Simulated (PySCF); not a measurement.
**Energy of PbTe along an even scaling of the cell**

System: PbTe (2 atoms in the cell).
Method: Kohn-Sham DFT of a periodic cell in Gaussian orbitals, PBE, DZVP-MOLOPT-SR/GTH-PBE, no spin polarisation (PySCF 2.14.0).

The 7 runs differ only in the geometry, by an even scaling of the cell at fixed fractional positions. The structure derives from an entry of the Crystallography Open Database.

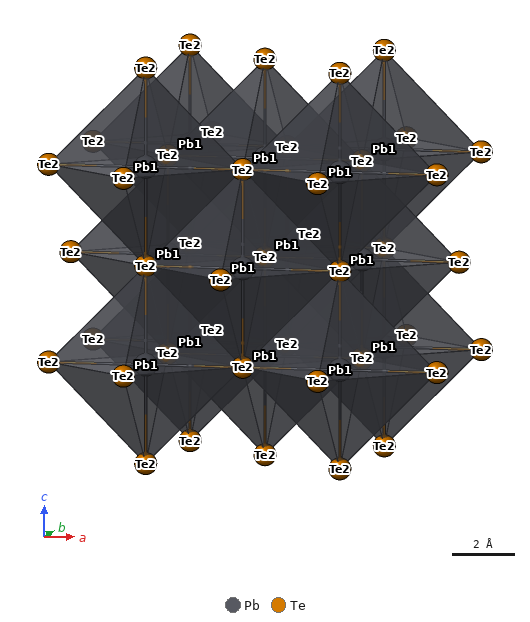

Figure 1. The structure of run 4 (polyhedral view of the cell 4 times as large as that of the calculation, set on its symmetry axes, seen slightly off an axis; polyhedra are completed across the faces of the cell; atoms are numbered from 1 in the order of the input).

**Input of run 4**
```python
import json
import numpy as np
from pyscf.pbc import gto, scf, dft, df

cell = gto.Cell()
cell.a = '''
  0.0000000000    3.2310000000    3.2310000000
  3.2310000000    0.0000000000    3.2310000000
  3.2310000000    3.2310000000    0.0000000000'''
cell.atom = '''
Pb   0.0000000000    0.0000000000    0.0000000000
Te   3.2310000000    3.2310000000    3.2310000000'''
cell.unit = 'A'
cell.basis = {'Pb': 'DZVP-MOLOPT-SR-GTH-q4', 'Te': 'DZVP-MOLOPT-SR-GTH-q6'}
cell.pseudo = {'Pb': 'GTH-PBE-q4', 'Te': 'GTH-PBE-q6'}
cell.ke_cutoff = 58  # hartree
cell.exp_to_discard = 0.02
cell.precision = 1e-08
cell.space_group_symmetry = True
cell.symmorphic = False
cell.max_memory = 2940  # MB
cell.verbose = 4
cell.build()

res = {}
kpts = cell.make_kpts([7, 7, 7], space_group_symmetry=True, time_reversal_symmetry=True)
cell.space_group_symmetry = False  # the mesh holds the operations; no search on the supercells of the integral code
mf = dft.KRKS(cell, kpts, xc='pbe')
mf = mf.multigrid_numint()
mf = mf.smearing(sigma=0.00183747, method='fermi')  # hartree
mf.conv_tol = 1e-07
mf.max_cycle = 60

mf.kernel()
res.update(converged=bool(mf.converged), e_tot=mf.e_tot, nelec=cell.nelectron, nao=cell.nao, mesh=list(map(int, cell.mesh)), a=cell.lattice_vectors().tolist(), coords=cell.atom_coords().tolist(),
           mo_energy=[np.real(x).tolist() for x in mf.mo_energy], mo_occ=[np.real(x).tolist() for x in mf.mo_occ])
res.update(e_free=mf.e_free, e_zero=mf.e_zero)
res.update(kpts=kpts.kpts_scaled_ibz.tolist(), weights=kpts.weights_ibz.tolist())
res['parts'] = {k: float(np.real(v)) for k, v in mf.scf_summary.items() if np.isscalar(v)}
json.dump(res, open('results.json', 'w'))
if not mf.converged:
    raise SystemExit('SCF not converged')

print('levels (eV)')
for i, kp in enumerate(res['kpts'][:40]):
    print('k %7.4f %7.4f %7.4f  ' % tuple(kp), ' '.join('%.3f' % (x * 27.211386) for x in res['mo_energy'][i][:10]))

mf = mf.to_khf()  # unfold to the whole mesh
kpts = mf.kpts
# Mulliken populations
dm, s = np.asarray(mf.make_rdm1()), np.asarray(mf.get_ovlp())
sites = cell.aoslice_by_atom()[:, 2:]
tot = np.einsum('kij,kji->i', dm, s).real / len(kpts)
res['mulliken'] = [cell.atom_charge(i) - tot[a0:a1].sum() for i, (a0, a1) in enumerate(sites)]
print('Mulliken charges', np.round(res['mulliken'], 5))

# density of states, Gaussians of 0.15 eV
e = np.asarray(mf.mo_energy).real.reshape(1, -1) * 27.211386
ef = mf.get_fermi()
ef = np.max(ef) * 27.211386
x = np.arange(-15, 10.01, 0.1) + round(ef, 1)
dos = np.exp(-((x[:, None, None] - e) / 0.15) ** 2 / 2).sum(-1).T / (0.15 * np.sqrt(2 * np.pi) * len(kpts)) * 2
res.update(dos_e=x.tolist(), dos=dos.tolist())
for a, b in zip(x[::5], dos.T[::5]):
    print('%8.2f' % a, ' '.join('%9.4f' % y for y in b))

# density on a uniform mesh
grids = dft.gen_grid.UniformGrids(cell)
grids.mesh = [25, 25, 25]
grids.build()
ni = dft.numint.KNumInt()
rho = [ni.get_rho(cell, x, grids, kpts) for x in [dm]]
np.save('rho.npy', np.reshape(rho, (-1, *grids.mesh)))
res['done'] = True
json.dump(res, open('results.json', 'w'))
```

Command:
```bash
OMP_NUM_THREADS=2 python -u run.py > log
```

Run 3 has the same physical settings and fractional positions; its lattice vectors (Å) are:
```
   0.000000    3.209315    3.209315
   3.209315    0.000000    3.209315
   3.209315    3.209315    0.000000
```

**Results, with one run withheld**

| run | volume per atom (Å³) | free energy per atom, from the lowest run given (meV) | gap on the mesh (eV) |
| --- | --- | --- | --- |
| 1 | 31.706 | 56.95 | 0.94 |
| 2 | 32.380 | 36.53 | 0.97 |
| 3 | 33.055 | ? | ? |
| 4 | 33.730 | 10.17 | 1.02 |
| 5 | 34.404 | 3.27 | 1.04 |
| 6 | 35.079 | 0.00 | 1.06 |
| 7 | 35.753 | 0.00 | 1.08 |

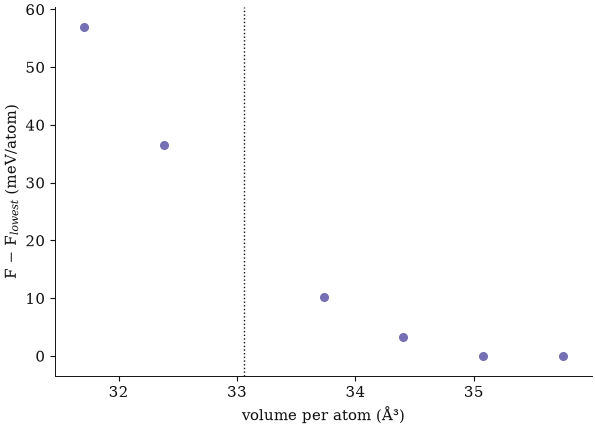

Figure 2. Free energy per atom of the runs given; the dotted line marks run 3.

Estimate the energy of run 3 from the others.

A cubic polynomial in V^(−2/3) (the Birch–Murnaghan form), fitted to the 6 runs given, misses them by at most 0.01 meV per atom. With x = V^(−2/3) − 0.09567 Å⁻², it reads F = 9.345 + 6645.1 x + 1.1443e+06 x² + 3.3208e+06 x³ (meV per atom). At run 3 it gives 21.10 meV per atom, and the run itself gives 21.10. The fit has its minimum at 35.414 Å³ per atom, where V d²F/dV² gives 38.6 GPa: the bulk modulus at this level, since symmetry fixes the shape and the positions. The gap on the mesh goes, without turning, from 0.94 eV in run 1 to 1.08 eV in run 7; run 3 has 0.99 eV. These are gaps of this functional on this mesh, which can miss the band edges; they aren't the measured gap.

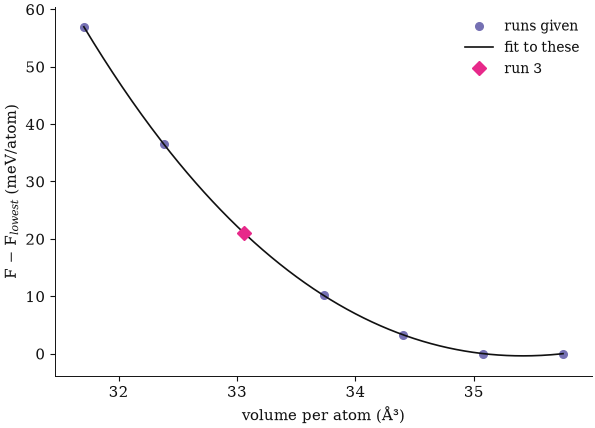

Figure 3. The fit and the withheld run.

**Output, shortened to warnings, some set-up lines, iterations and results (run 3)**
```
k-points in IBZ                         weights
[...]
cycle= 1 E= -11.7614940995154  delta_E= -0.113  |g|= 0.269  |ddm|=   10
cycle= 2 E= -11.7603349952079  delta_E= 0.00116  |g|= 0.303  |ddm|= 2.03
cycle= 3 E= -11.7642361262577  delta_E= -0.0039  |g|= 0.00744  |ddm|= 1.11
cycle= 4 E= -11.7642389257874  delta_E= -2.8e-06  |g|= 0.00051  |ddm|= 0.0348
cycle= 5 E= -11.7642389361972  delta_E= -1.04e-08  |g|= 3e-06  |ddm|= 0.00178
    sigma = 0.00183747  Optimized mu = 0.208564352155  entropy = 5.6497825456e-05
nelec by numeric integration = 10.000000000000002
    Total E(T) = -11.7642389361946  Free energy = -11.7642390400076  E0 = -11.7642389881011
Extra cycle  E= -11.7642389361946  delta_E= 2.66e-12  |g|= 3.71e-06  |ddm|= 2.4e-05
converged SCF energy = -11.7642389361946
levels (eV)
k  0.0000  0.0000  0.0000   -6.855 -0.269 3.909 3.909 3.909 9.504 9.504 9.504 11.195 11.195
k  0.5714  0.5714 -0.0000   -5.322 -2.080 0.932 2.427 2.427 8.585 10.851 10.851 11.565 15.500
k  0.5714  0.5714  0.5714   -5.516 -3.224 4.248 4.248 5.173 6.167 6.569 6.569 14.104 15.366
k  0.7143  0.7143 -0.0000   -5.995 -1.770 2.873 2.873 3.090 8.598 9.222 10.122 10.122 14.651
k  0.7143  0.7143  0.2857   -5.140 -2.946 1.420 3.061 3.339 8.536 8.590 10.700 11.150 15.187
k  0.7143  0.7143  0.4286   -5.325 -2.953 1.676 3.716 4.130 7.443 7.484 10.507 13.576 13.682
k  0.7143  0.7143  0.7143   -6.178 -2.091 4.071 4.071 4.718 7.139 7.401 7.401 12.444 13.073
k  0.8571  0.4286  0.4286   -5.147 -2.377 0.709 2.530 2.631 8.983 10.165 10.424 11.943 16.802
k  0.8571  0.5714  0.2857   -5.046 -2.866 1.196 1.848 4.547 7.187 10.177 11.075 11.808 13.337
k  0.8571  0.5714  0.4286   -5.192 -2.561 1.176 1.972 3.652 8.457 9.523 11.117 11.290 15.277
k  0.8571  0.5714  0.5714   -5.533 -2.323 1.944 2.763 2.887 9.120 9.695 9.795 10.200 16.205
k  0.8571  0.7143  0.4286   -5.267 -2.970 2.072 2.434 4.681 6.769 9.155 9.922 11.919 14.164
k  0.8571  0.7143  0.5714   -5.793 -2.319 2.434 3.255 4.117 7.627 8.250 9.753 10.962 14.905
k  0.8571  0.8571  0.0000   -6.627 -0.919 3.546 3.546 4.870 7.206 9.563 9.563 10.409 12.483
k  0.8571  0.8571  0.1429   -6.238 -1.742 3.360 3.442 4.542 7.033 8.880 8.965 10.494 13.808
k  0.8571  0.8571  0.2857   -5.618 -2.824 3.343 3.480 3.988 7.412 7.894 8.091 11.688 15.599
k  0.8571  0.8571  0.4286   -5.301 -3.295 2.846 3.896 4.404 6.895 7.036 8.518 13.612 14.870
k  0.8571  0.8571  0.5714   -5.827 -2.545 2.729 4.368 5.045 6.461 6.705 9.228 12.459 13.082
k  0.8571  0.8571  0.7143   -6.399 -1.523 3.148 4.351 4.895 7.114 7.344 9.529 11.689 11.865
k  0.8571  0.8571  0.8571   -6.684 -0.858 3.945 3.945 4.213 8.515 8.657 8.657 11.507 11.685
Mulliken charges [ 0.24663 -0.24663]
```

Notes: Spin–orbit coupling is left out, which matters for Pb.

Timing: 7 timed runs behind this (inputs of 2 atoms) took 42 to 76 s of wall time each (median 44 s), on 2 threads of Intel Xeon 6975P-C (Granite Rapids). The hosts were shared, so the times are rough.
